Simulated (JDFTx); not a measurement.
## Density-of-states run, with input and output: HgS

System: HgS (2 atoms in the cell).
Method: Kohn-Sham DFT of a periodic cell, LDA, spin-orbit coupling, PseudoDojo-FR-PBE-0.4-standard, no spin polarisation (JDFTx 1.7.0 (patched build)).

The structure derives from an entry of the Crystallography Open Database.

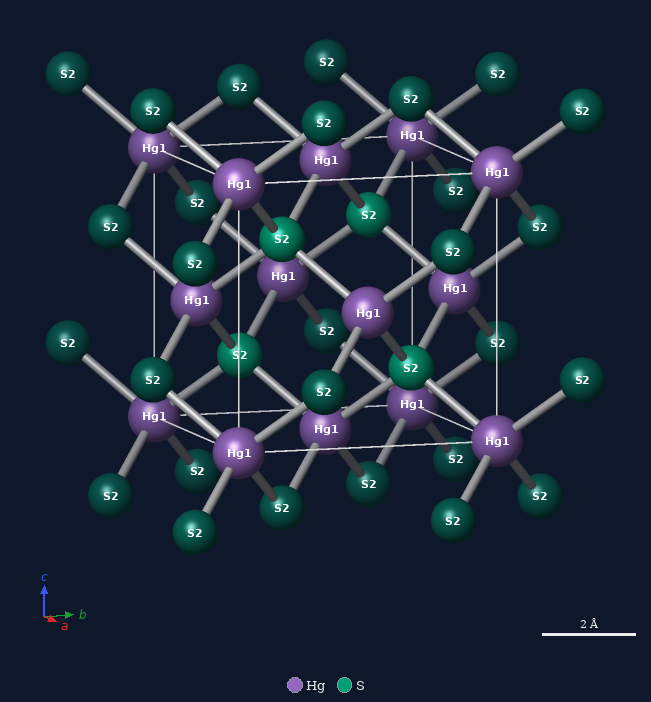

**Figure 1.** The structure (ball-and-stick view of the cell 4 times as large as that of the calculation, set on its symmetry axes, seen slightly off an axis; neighbours outside the cell are drawn fainter; atoms are numbered from 1 in the order of the input). An atom can appear more than once, as a periodic image. Near neighbours in the periodic cell (some may lie outside the picture): Hg has 4 S at 2.53 Å; S has 4 Hg at 2.53 Å.

### Input file
```
include HgS.lattice
coords-type Lattice
include HgS.ionpos

ion-species pseudo/Hg.upf
ion-species pseudo/S.upf
elec-cutoff 33 264
elec-ex-corr lda-PW
kpoint-folding 6 6 6
elec-smearing Gauss 0.00018374661
elec-n-bands 40
spintype spin-orbit
electronic-SCF nIterations 100 energyDiffThreshold 1e-08
electronic-minimize nIterations 30 energyDiffThreshold 1e-7
converge-empty-states yes
forces-output-coords Cartesian
density-of-states Esigma 0.003 \
  Total

dump-name run.$VAR
dump End Ecomponents EigStats BandEigs Kpoints Forces Stress DOS
```

### File HgS.lattice
```
lattice \
    0.0000000000     5.5290551817     5.5290551817 \
    5.5290551817     0.0000000000     5.5290551817 \
    5.5290551817     5.5290551817     0.0000000000
```

### File HgS.ionpos
```
ion Hg     0.0000000000     0.0000000000     0.0000000000 1
ion S      0.7500000000     0.7500000000     0.7500000000 1
```

Hardware: 1 thread of AMD EPYC (Zen 3), 192 GiB of memory available, shared host.

Command:
```bash
jdftx -c 1 -i HgS.in -o HgS.out
```

### The program's output
```
*************** JDFTx 1.7.0 (patched build) ***************

Input parsed successfully to the following command list (including defaults):
[... the input with its defaults ...]

---------- Setting up symmetries ----------

Found 48 point-group symmetries of the bravais lattice
Found 24 space-group symmetries with basis
Applied RMS atom displacement 0 bohrs to make symmetries exact.

---------- Initializing the Grid ----------
R =
[            0      5.52906      5.52906  ]
[      5.52906            0      5.52906  ]
[      5.52906      5.52906            0  ]
unit cell volume = 338.051
G =
[  -0.568197   0.568197   0.568197  ]
[   0.568197  -0.568197   0.568197  ]
[   0.568197   0.568197  -0.568197  ]
Minimum fftbox size, Smin = [  60  60  60  ]
Chosen fftbox size, S = [  60  60  60  ]

---------- Initializing tighter grid for wavefunction operations ----------
R =
[            0      5.52906      5.52906  ]
[      5.52906            0      5.52906  ]
[      5.52906      5.52906            0  ]
unit cell volume = 338.051
G =
[  -0.568197   0.568197   0.568197  ]
[   0.568197  -0.568197   0.568197  ]
[   0.568197   0.568197  -0.568197  ]
Minimum fftbox size, Smin = [  44  44  44  ]
Chosen fftbox size, S = [  48  48  48  ]

---------- Exchange Correlation functional ----------
Initalized Slater LDA exchange.
Initalized Perdew-Wang LDA correlation.

---------- Setting up pseudopotentials ----------
Width of ionic core gaussian charges (only for fluid interactions / plotting) set to 0

Reading pseudopotential file 'pseudo/Hg.upf':
  'Hg' pseudopotential, 'PBE' functional
  WARNING: this pseudopotential is for another kind of functional than that of the calculation, 'lda-PW'.
  Generated using ONCVPSP code by D. R. Hamann
  20 valence electrons, 6 orbitals, 12 projectors, 1001 radial grid points, with lMax = 3
    5S    l: 0   occupation:  2.0   eigenvalue: -4.332157
    5P    l: 1   occupation:  4.0   eigenvalue: -2.264053
    5P    l: 1   occupation:  2.0   eigenvalue: -2.935356
    5D    l: 2   occupation:  6.0   eigenvalue: -0.336635
    5D    l: 2   occupation:  4.0   eigenvalue: -0.404060
    6S    l: 0   occupation:  2.0   eigenvalue: -0.250968
  Core radius for overlap checks: 1.57 bohrs.

Reading pseudopotential file 'pseudo/S.upf':
  'S' pseudopotential, 'PBE' functional
  WARNING: this pseudopotential is for another kind of functional than that of the calculation, 'lda-PW'.
  Generated using ONCVPSP code by D. R. Hamann
  6 valence electrons, 3 orbitals, 10 projectors, 1001 radial grid points, with lMax = 2
    3S    l: 0   occupation:  2.0   eigenvalue: -0.634128
    3P    l: 1   occupation:  2.7   eigenvalue: -0.256527
    3P    l: 1   occupation:  1.3   eigenvalue: -0.259604
  Core radius for overlap checks: 1.58 bohrs.

Initialized 2 species with 2 total atoms.

Folded 1 k-points by 6x6x6 to 216 k-points.

---------- Setting up k-points, bands, fillings ----------
Adding inversion symmetry to k-mesh for non-inversion-symmetric unit cell.
Reduced to 16 k-points under symmetry.
Computing the number of bands and number of electrons
Calculating initial fillings.
nElectrons:  26.000000   nBands: 40   nStates: 16

----- Setting up reduced wavefunction bases (one per k-point) -----
average nbasis = 3060.986 , ideal nbasis = 3060.890

----- Initializing Supercell corresponding to k-point mesh -----
Lattice vector linear combinations in supercell:
[   6   0   0  ]
[   0   6   0  ]
[   0   0   6  ]
Supercell lattice vectors:
[  0  33.1743  33.1743  ]
[  33.1743  0  33.1743  ]
[  33.1743  33.1743  0  ]

---------- Setting up ewald sum ----------
Optimum gaussian width for ewald sums = 2.511201 bohr.
Real space sum over 1331 unit cells with max indices [  5  5  5  ]
Reciprocal space sum over 2197 terms with max indices [  6  6  6  ]

---------- Allocating electronic variables ----------
Initializing wave functions:  linear combination of atomic orbitals
Note: number of bands (40) exceeds available atomic orbitals (28)
Hg pseudo-atom occupations:   s ( 2 2 )  p- ( 2 )  p+ ( 4 )  d- ( 4 )  d+ ( 6 )
S pseudo-atom occupations:   s ( 2 )  p- ( 2 )  p+ ( 2 )
	FillingsUpdate:  mu: +0.359365179  nElectrons: 26.000000
LCAOMinimize: Iter:   0  F: -166.5061275007308836  |grad|_K:  1.957e-03  alpha:  1.000e+00
	FillingsUpdate:  mu: +0.324118994  nElectrons: 26.000000
LCAOMinimize: Iter:   1  F: -166.5313388222992614  |grad|_K:  3.371e-05  alpha:  5.169e-01  linmin:  1.462e-01  cgtest: -4.666e-01
	FillingsUpdate:  mu: +0.324232283  nElectrons: 26.000000
[... 6 lines of inner loops ...]
	FillingsUpdate:  mu: +0.324480064  nElectrons: 26.000000
LCAOMinimize: Iter:   5  F: -166.5313511335962176  |grad|_K:  2.995e-09  alpha:  8.254e-01  linmin: -2.207e-01  cgtest:  9.249e-01
LCAOMinimize: Encountered beta<0, resetting CG.
LCAOMinimize: Converged (|Delta F|<1.000000e-06 for 2 iters).

-------- Electronic minimization -----------
Will mix electronic density at each iteration.
	FillingsUpdate:  mu: +0.324480064  nElectrons: 26.000000
	FillingsUpdate:  mu: +0.318081857  nElectrons: 26.000000
SCF: Cycle:  0   F: -166.605918362561624   dF: -7.457e-02   |Residual|: 9.596e-02   |deigs|: 1.195e-01
	FillingsUpdate:  mu: +0.303150734  nElectrons: 26.000000
SCF: Cycle:  1   F: -166.618178546583977   dF: -1.226e-02   |Residual|: 3.285e-02   |deigs|: 1.086e-02
	FillingsUpdate:  mu: +0.298625313  nElectrons: 26.000000
SCF: Cycle:  2   F: -166.618838892276699   dF: -6.603e-04   |Residual|: 8.716e-03   |deigs|: 3.123e-03
	FillingsUpdate:  mu: +0.299352993  nElectrons: 26.000000
SCF: Cycle:  3   F: -166.618857687531516   dF: -1.880e-05   |Residual|: 2.862e-03   |deigs|: 1.242e-03
	FillingsUpdate:  mu: +0.299730908  nElectrons: 26.000000
SCF: Cycle:  4   F: -166.618860473667638   dF: -2.786e-06   |Residual|: 5.382e-04   |deigs|: 5.349e-04
	FillingsUpdate:  mu: +0.299777750  nElectrons: 26.000000
SCF: Cycle:  5   F: -166.618860810235333   dF: -3.366e-07   |Residual|: 1.775e-04   |deigs|: 2.117e-04
	FillingsUpdate:  mu: +0.299808555  nElectrons: 26.000000
SCF: Cycle:  6   F: -166.618860936242186   dF: -1.260e-07   |Residual|: 4.712e-05   |deigs|: 1.675e-04
	FillingsUpdate:  mu: +0.299812735  nElectrons: 26.000000
SCF: Cycle:  7   F: -166.618860972332754   dF: -3.609e-08   |Residual|: 1.454e-05   |deigs|: 1.545e-04
	FillingsUpdate:  mu: +0.299812691  nElectrons: 26.000000
SCF: Cycle:  8   F: -166.618860987883949   dF: -1.555e-08   |Residual|: 9.327e-06   |deigs|: 3.447e-04
	FillingsUpdate:  mu: +0.299812897  nElectrons: 26.000000
SCF: Cycle:  9   F: -166.618860992471184   dF: -4.587e-09   |Residual|: 4.030e-06   |deigs|: 9.640e-05
	FillingsUpdate:  mu: +0.299812835  nElectrons: 26.000000
SCF: Cycle: 10   F: -166.618860994776838   dF: -2.306e-09   |Residual|: 3.587e-06   |deigs|: 8.827e-05
SCF: Converged (|Delta E|<1.000000e-08 for 2 iters).

Setting wave functions to eigenvectors of Hamiltonian
Converging empty states (this may take a while):
EmptyStates: None of the convergence criteria satisfied.
|deigs|: 2.076e-04

# Stress tensor in Cartesian coordinates [Eh/a0^3]:
[   5.3136e-05            0            0  ]
[            0   5.3136e-05            0  ]
[            0            0   5.3136e-05  ]

# Ionic positions in lattice coordinates:
ion Hg   0.000000000000000   0.000000000000000   0.000000000000000 1
ion S   0.750000000000000   0.750000000000000   0.750000000000000 1

# Forces in Cartesian coordinates:
force Hg   0.000000000000000  -0.000000000000000   0.000000000000000 1
force S   0.000000000000000   0.000000000000000  -0.000000000000000 1

# Energy components:
   Eewald =      -99.0885614767259568
       EH =       52.6438926440084316
     Eloc =     -159.4231369638901583
      Enl =        7.3549349437372120
      Exc =      -30.5406356581839553
 Exc_core =       11.0195711616444285
       KE =       51.4150743546331697
-------------------------------------
     Etot =     -166.6188609947768384
       TS =        0.0000000000000001
-------------------------------------
        F =     -166.6188609947768384

IonicMinimize: Iter:   0  F: -166.618860994776838  |grad|_K:       -nan
IonicMinimize: None of the convergence criteria satisfied after 0 iterations.

#--- Lowdin population analysis ---
# oxidation-state Hg +1.110
# oxidation-state S -0.862

Dumping 'run.eigStats' ...
	eMin: -3.890890 at state 0 ( [ +0.000000 +0.000000 +0.000000 ] spin 0 )
	HOMO: +0.298019 at state 0 ( [ +0.000000 +0.000000 +0.000000 ] spin 0 )
	mu  : +0.299813
	LUMO: +0.301866 at state 0 ( [ +0.000000 +0.000000 +0.000000 ] spin 0 )
	eMax: +0.825043 at state 9 ( [ +0.000000 +0.333333 +0.333333 ] spin 0 )
	HOMO-LUMO gap: +0.003847
	Optical gap  : +0.003847 at state 0 ( [ +0.000000 +0.000000 +0.000000 ] spin 0 )
WARNING: the last solve of the electrons (or of bands or displaced states from it) ended unconverged.
Done!
```

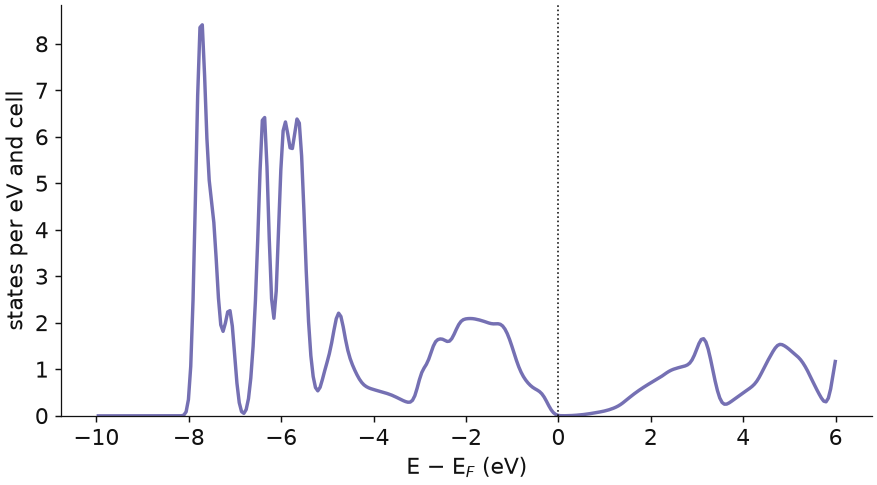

**Figure 2.** Density of states from the levels on the mesh of the run, whose fine structure reflects that mesh, with energies from the Fermi level of the run. At the top of the window the curve may fall because the computed bands end.

### Summary

- outcome: converged
- space group (tolerance 0.01 Å): F-43m (216)
- electrons treated: 26
- free energy: −4533.9302 eV
- Fermi energy: 8.158 eV
- gap on the k-point mesh: 0.10 eV
- pressure: −1.56 GPa
- largest force (length of the vector): under 0.001 eV/Å
- wall time: 4.2 min
- peak memory: 0.18 GiB

### Remarks

Notes on the run: WARNING: this pseudopotential is for another kind of functional than that of the calculation, 'lda-PW'; WARNING: the last solve of the electrons (or of bands or displaced states from it) ended unconverged.
